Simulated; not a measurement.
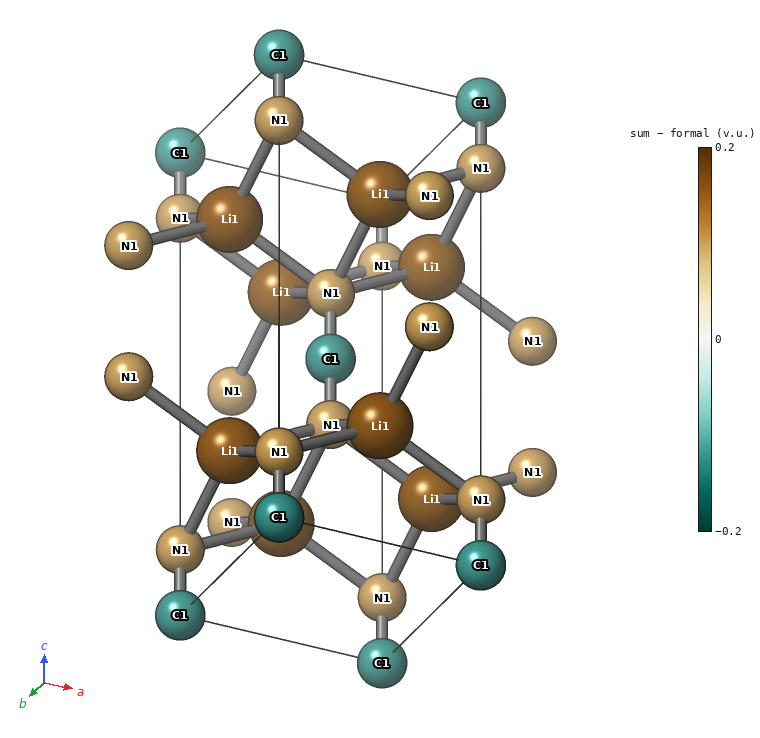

Atoms of Li₂CN₂ (I4/mmm, No. 139) coloured by their computed bond-valence sum less the size of their formal valence (view from a free direction).

Bond valence s = exp((R0 − d)/b), R0 fitted to published crystal structures with b = 0.37 Å; R0 in Å: Li+–N 1.616; C4+–N 1.480.

Source of the atomic positions: coordinates from a relaxation with DFT PBE, scalar-relativistic, plane waves, PAW.

```yaml
crystal:
  lattice:
    - [3.70528, 0.00000, 0.00000]
    - [0.00000, 3.70528, 0.00000]
    - [0.00000, 0.00000, 8.71958]
  atoms:
    - { symbol: Li, position: [0.00000, 0.50000, 0.25000] }
    - { symbol: Li, position: [0.50000, 0.00000, 0.25000] }
    - { symbol: C, position: [0.00000, 0.00000, 0.00000] }
    - { symbol: N, position: [0.00000, 0.00000, 0.14179] }
    - { symbol: N, position: [0.50000, 0.50000, 0.35821] }
    - { symbol: Li, position: [0.50000, 0.00000, 0.75000] }
    - { symbol: Li, position: [0.00000, 0.50000, 0.75000] }
    - { symbol: C, position: [0.50000, 0.50000, 0.50000] }
    - { symbol: N, position: [0.50000, 0.50000, 0.64179] }
    - { symbol: N, position: [0.00000, 0.00000, 0.85821] }
```

Site labels: Li1 at 0.000, 0.500, 0.250; C1 at 0.000, 0.000, 0.000; N1 at 0.000, 0.000, 0.142.

**Which site departs most from its formal valence?**

Li1, whose sum is 1.16 against 1: it is overbonded, its bonds being short for the ion.

**Give the sums of all sites.**

```tsv
site	x, y, z	formal valence	bond-valence sum	difference
Li1	0.000, 0.500, 0.250	+1	1.16	0.16
C1	0.000, 0.000, 0.000	+4	3.88	-0.12
N1	0.000, 0.000, 0.142	−3	3.10	0.10
```

**Is the structure strained by this measure?**

The global instability index (root mean square of the differences over all atoms) is 0.13 v.u.: moderate strain, common in real structures. Cells relaxed with PBE tend to have slightly long bonds, which would lower such sums; a cell held at other lengths needn't follow.

Time and hardware: a run of the PBE cell relaxation behind this (5 atoms in its input) took 47 s of wall time on one thread of Arm Neoverse V1. Launch command: `dft run input.yaml --threads 1 --pin off --max-ram 2560MiB --backend cpu --events-out ev --progress --plain --runs-dir out`. The host was shared, so the time is rough. The program was a development build.
